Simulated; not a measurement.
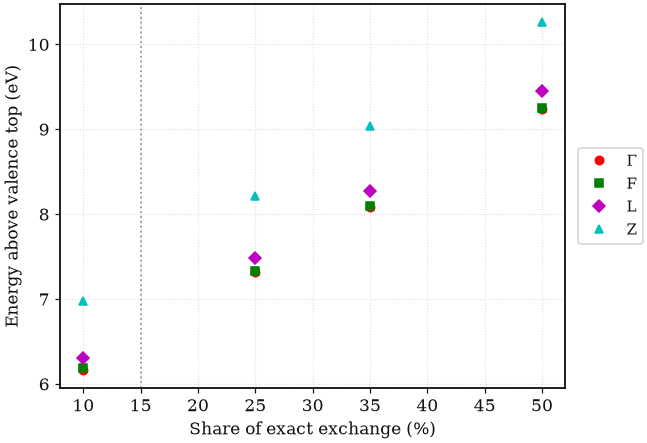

Lowest conduction level at each named k point, counted from the valence-band top at L. In reduced coordinates of the cell that was run, F is (0.5, −0.5, 0), L is (0.5, 0, 0) and Z is (0.5, −0.5, 0.5). One run is left out (dotted line).

System: CSO, space group R3m (No. 160), 3 atoms in the primitive cell; a = 6.588 Å, c = 6.071 Å (hexagonal axes). The share of exact exchange is varied in an unscreened hybrid of r2SCAN base. Level of theory: built-in PAW, no spin polarisation, no spin-orbit coupling, 4×4×4 k mesh, 500 eV cutoff, Fermi-Dirac smearing of 0.05 eV.

```
exact exchange  Γ (eV)  F (eV)  L (eV)  Z (eV)
          10 %    6.16    6.18    6.30    6.98
          25 %    7.31    7.33    7.48    8.21
          35 %    8.09    8.10    8.27    9.03
          50 %    9.24    9.25    9.45   10.27
```

> Estimate the values at 15 %.

Fits through the other points give 6.54 eV at Γ, 6.57 eV at F, 6.69 eV at L and 7.39 eV at Z (straight lines). The run itself gives 6.54, 6.57, 6.69 and 7.39 eV, within 0.01 eV of the estimates.

> How fast do the levels move with the share?

Straight lines have slopes of +0.77 at Γ, +0.77 at F, +0.79 at L and +0.82 at Z (eV for each 10 % of exact exchange).

The PAW data sets were made with another functional. The cell comes from a database of computed structures, and whether it is the stable form of this composition wasn't checked. Shares of exact exchange of 40 % or more usually overstate gaps.

Time and hardware: 5 timed runs behind this (inputs of 3 atoms) took 15 to 20 s of wall time each (median 17 s), on 2 threads of Intel Xeon 6975P-C (Granite Rapids). Launch command: `dft run input.yaml --threads 2 --pin off --max-ram 5632MiB --backend cpu --events-out ev --progress --plain --runs-dir out`. The hosts were shared, so the times are rough. The program was a development build.
